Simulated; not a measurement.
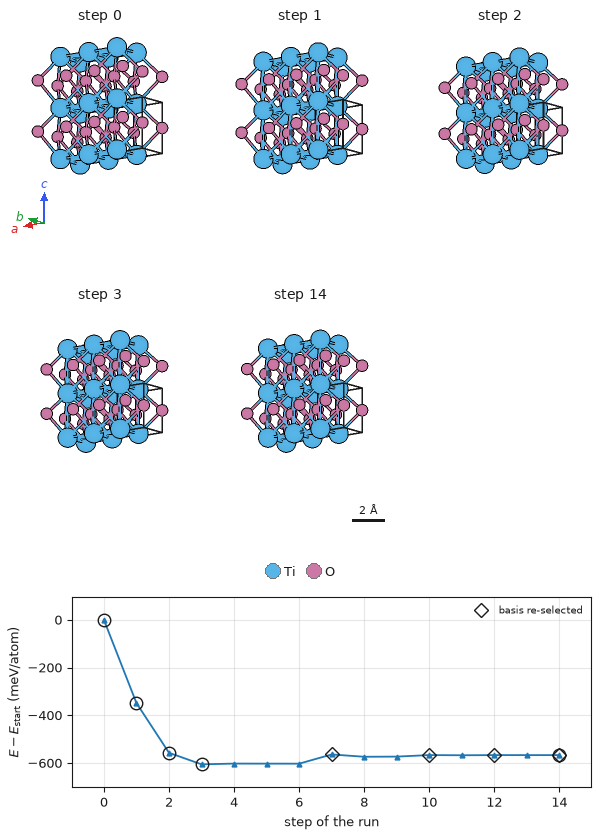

Frames of a relaxation of a crystal of TiO (set up in P-6m2), marked on the history of the run. The picture is a ball-and-stick view of the cell of the calculation, repeated 3 × 2 × 2 with one cell outlined, seen from a free direction.

Case: relaxed ecut: 350 eV.

Computed with DFT r2SCAN, scalar-relativistic, plane waves, PAW.

The input:
```yaml
crystal:
  lattice:
    - [3.0309987015, 0.0, 0.0]
    - [-1.5154993507, 2.6249218743, 0.0]
    - [0.0, 0.0, 3.2377]
  atoms:
    - { symbol: Ti, position: [0.6666666667, 0.3333333333, 0.0] }
    - { symbol: O, position: [0.0, 0.0, 0.5] }
basis:
  ecutwfc: 350
kpoints:
  mp_grid: { grid: [12, 12, 12] }
hamiltonian:
  xc: r2scan
scf:
  occupations: { method: gaussian, width: 0.01 }
output:
  forces: true
  stress: true
  eigenvalues: true
relax:
  adjacent_minimum: "off"
  f_tol: 0.01
  max_steps: 60
  cell: { stress_tol: 0.05 }
```

Command:
```bash
dft run input.yaml --threads 1 --pin off --max-ram 2560MiB --backend cpu --events-out ev --progress --plain --runs-dir out
```

> Describe the path.

After 10 accepted moves (14 points after the start) the energy has fallen by 567 meV per atom. All forces vanish by symmetry, so only the cell relaxes. The pressure goes from −39.85 to 0.00 GPa. The SCF was repeated 4 times at an unchanged geometry on a basis and grid sized afresh for the cell, which shifted the energy by 38.7 meV per atom at most. The atoms keep their places relative to the cell (all moves are under 0.005 Å). Cell: a = b 3.031 → 2.805 Å (−7.5 %), c 3.238 → 2.820 Å (−12.9 %). Volume −25.4 %. Among the contacts that change: Ti1–Ti1 3.238 → 2.820 Å, Ti1–O2 2.384 → 2.147 Å, Ti1–Ti1 (another image) 3.031 → 2.805 Å. Among the angles between lasting bonds that change: Ti1–O2–Ti1 85.5° → 82.1°, Ti1–O2–Ti1 78.9° → 81.6°. The space group stays P-6m2 (No. 187). The run took 72 s on 1 thread of Intel(R) Xeon(R) Platinum 8375C CPU @ 2.90GHz (Ice Lake), on a shared host, peak memory 0.42 GiB. Energy changes below include the shifts from bases selected anew. From step 0 to 1: volume −10.4 %, energy −349 meV per atom. From step 1 to 2: volume −10.1 %, energy −208 meV per atom. From step 2 to 3: volume −7.2 %, energy −48.5 meV per atom. From step 3 to 14: volume −0.2 %, energy +38.7 meV per atom.

| step | E − E(0), meV/atom | pressure, GPa | volume, Å³/atom | note |
| --- | --- | --- | --- | --- |
| 0 | 0.00 | -39.85 | 12.880 |  |
| 1 | -348.62 | -28.96 | 11.541 |  |
| 2 | -556.95 | -12.57 | 10.374 |  |
| 3 | -605.46 | 4.50 | 9.626 |  |
| 4 | -602.28 | -0.32 | 9.806 |  |
| 5 | -602.48 | -0.12 | 9.800 |  |
| 6 | -602.69 | 0.00 | 9.795 |  |
| 7 | -563.99 | -4.66 | 9.795 | same geometry, new basis |
| 8 | -573.66 | 0.49 | 9.611 |  |
| 9 | -573.03 | 0.00 | 9.628 |  |
| 10 | -566.59 | -0.54 | 9.628 | same geometry, new basis |
| 11 | -567.39 | -0.02 | 9.610 |  |
| 12 | -566.69 | -0.06 | 9.610 | same geometry, new basis |
| 13 | -566.78 | 0.00 | 9.608 |  |
| 14 | -566.74 | 0.00 | 9.608 | same geometry, new basis |

Limits of the set-up: the cutoff lies below the recommended one.
